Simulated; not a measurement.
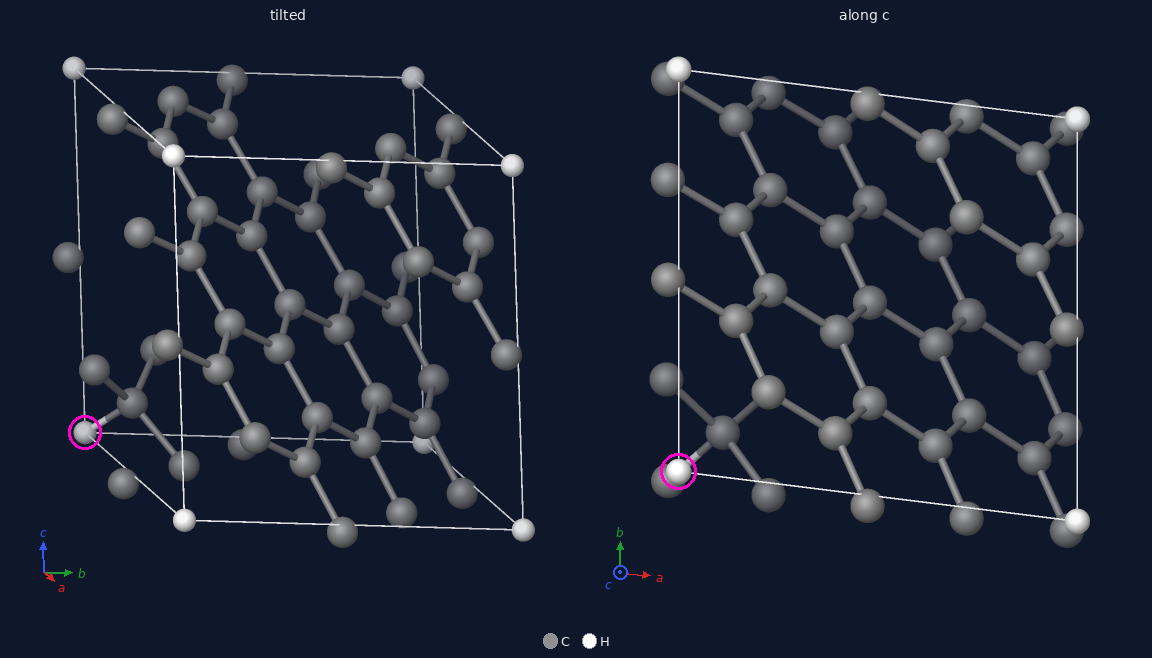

The crystal in a ball-and-stick representation, seen slightly off an axis and along the c axis. Atoms at the boundary of the simulation cell (the box) are drawn once for each face, edge or corner they touch.

Bonds are drawn for C–C up to 1.76 Å, C–H up to 1.37 Å (cut-off distances).

The composition is HC$_{32}$.

What extended units do the bonds make?

Answer. The contacts within bonding distance build HC32 layers parallel to (111).

Give the element and the coordination of the marked atom.

Answer. It is the only hydrogen atom in the cell, bonded to one C.

Provenance: a structure listed in the Materials Project, repeated into a supercell with a point defect put in. Later steps of the study changed the cell or its atoms. A calculation with the program used it as input.

Cost: the PBE+D3(BJ) path search behind this (33 atoms in its input) took 11 min of wall time on 4 threads of Arm Neoverse V2, with a peak memory of 2.2 GiB. The host was shared with other jobs. The program was a development build.
